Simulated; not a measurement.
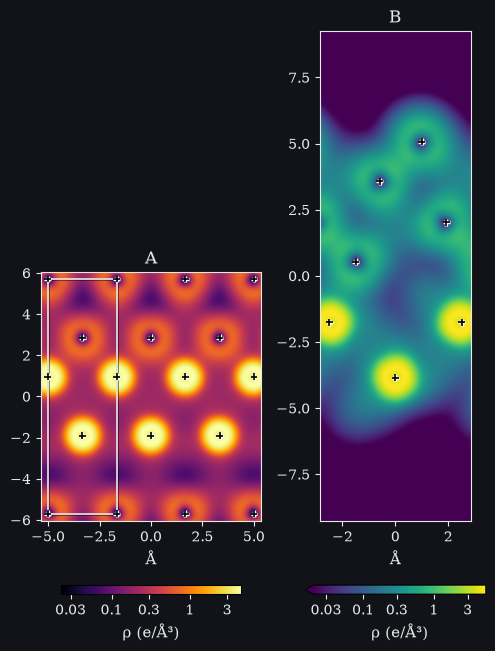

The valence pseudo-density of 2 systems, each on a plane through atoms (crosses mark nuclei in the plane).

These are results of DFT PBE, scalar-relativistic, plane waves, PAW, not measurements.

System 1: TaP, the (010) plane of the conventional cell. Space group I4₁md; a cell that goes back to a database of computed crystals (as listed there, or changed since), not necessarily the ambient phase.

```
CELL_PARAMETERS angstrom
3.33686 0.00000 0.00000
0.00000 3.33686 0.00000
0.00000 0.00000 11.40693
ATOMIC_POSITIONS crystal
P 0.00000 0.00000 0.91651
P 0.50000 0.50000 0.41651
P 0.00000 0.50000 0.16651
P 0.50000 0.00000 0.66651
Ta 0.00000 0.00000 0.49949
Ta 0.50000 0.50000 0.99949
Ta 0.00000 0.50000 0.74949
Ta 0.50000 0.00000 0.24949
```

System 2: P$_{2}$W (slab), the (100) plane of the calculation cell, a cut from vacuum to vacuum. Not relaxed (largest force 1.5 eV/Å).

```
CELL_PARAMETERS angstrom
3.18673 0.00000 0.00000
0.00000 5.00515 0.00000
0.00000 0.00000 25.13185
ATOMIC_POSITIONS crystal
P 0.00000 0.70002 0.29843
W 0.50000 0.00017 0.34684
P 0.00000 0.38281 0.35740
P 0.00000 0.88281 0.41952
W 0.50000 0.50017 0.43007
P 0.00000 0.20002 0.47849
P 0.50000 0.70002 0.52151
W 0.00000 0.00017 0.56993
P 0.50000 0.38281 0.58048
P 0.50000 0.88281 0.64260
W 0.00000 0.50017 0.65316
P 0.50000 0.20002 0.70157
```

Match each panel to its system.

Panel A is system 1, TaP: the plane holds P and Ta. Ta–P (2.53 Å): the density is about 0.45 e/Å³ at the midpoint. Panel B is system 2, P$_{2}$W: the plane holds W and P. P–P (2.17 Å): ρ at the midpoint is about 0.8 e/Å³.

Cost: of two timed runs behind this (PBE single point; inputs of 4 to 12 atoms), the shorter took 12 s of wall time and the longer 81 s, on 2 threads of Arm Neoverse N1 or Arm Neoverse V2. Launch command: `dft run input.yaml --threads 2 --pin off --max-ram 5632MiB --backend cpu --events-out ev --progress --plain --runs-dir out`. The hosts were shared, and the program was a development build.
